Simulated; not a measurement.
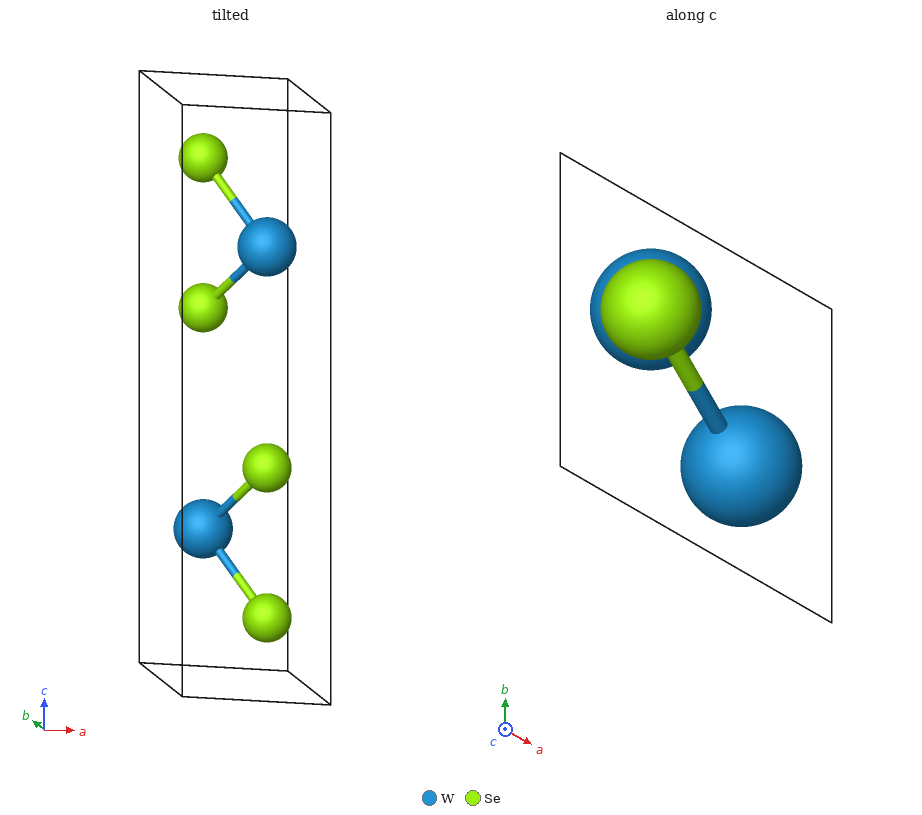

Drawn in the ball-and-stick manner and seen slightly off an axis and along the c axis. The parallelepiped is the conventional unit cell.

WSe$_{2}$, 2H molybdenite (MoS₂) type, space group P6_3/mmc (No. 194), a = 3.300 Å, b = 3.300 Å, c = 13.149 Å, α = 90.00°, β = 90.00°, γ = 120.00°. It derives from a structure listed in the Materials Project. Earlier steps of the study may have refined or changed the cell and positions. The program was used for an electronic-structure calculation on it.

This one geometry was computed with an electronic-structure code (DFT, plane waves, PAW) at six levels of theory: r2SCAN, LDA, PBE, PBE with spin-orbit coupling, dielectric-dependent PBE0 (fraction 1/eps_inf of PBE) and HSE06.

**Which level gives the highest pressure at this volume, and what does that say about its equilibrium volume?**

Highest: PBE (3.4 GPa) and PBE with spin-orbit coupling (3.4 GPa), which points to the largest equilibrium volume. Lowest, with the smallest volume: LDA (-4.1 GPa). Levels within 0.5 GPa of each other can't be told apart.

**How does the band gap change with the level of theory?**

PBE with spin-orbit coupling: a gap of 0.95 eV, indirect; LDA: a gap of 0.96 eV, indirect; PBE: a gap of 1.04 eV, indirect; r2SCAN: a gap of 1.14 eV, indirect; dielectric-dependent PBE0 (fraction 1/eps_inf of PBE): a gap of 1.38 eV, indirect; HSE06: a gap of 1.50 eV, indirect.

**Collect the results in a table.**

| level | cutoff (eV) | k-mesh of the run's cell | gap (eV) | pressure (GPa) |
| --- | --- | --- | --- | --- |
| r2SCAN | 500 | 12×12×2 | 1.14 | 1.3 |
| LDA | 420 | 12×12×2 | 0.96 | -4.1 |
| PBE | 420 | 12×12×2 | 1.04 | 3.4 |
| PBE with spin-orbit coupling | 420 | 12×12×2 | 0.95 | 3.4 |
| dielectric-dependent PBE0 (fraction 1/eps_inf of PBE) | 420 | 6×6×2 | 1.38 | 2.0 |
| HSE06 | 420 | 6×6×2 | 1.50 | -0.9 |

Gaps are taken on the k-mesh, the band path or extra points of each run.

Run times: 6 timed runs behind this (inputs of 6 atoms) took 4.8 s to 3.1 min of wall time each (median 25 s), on 4 threads of Intel Xeon Platinum 8259CL (Skylake/Cascade Lake). For example: LDA single point, 4.8 s; PBE band structure, 6.9 s; r2SCAN single point, 12 s; HSE06 single point, 2.8 min. Launch command: `dft run input.yaml --threads 4 --pin off --max-ram 5529MiB --backend cpu --events-out ev --progress --plain --runs-dir out`. Each time covers all that its run computed. The hosts were shared, and the program was a development build.
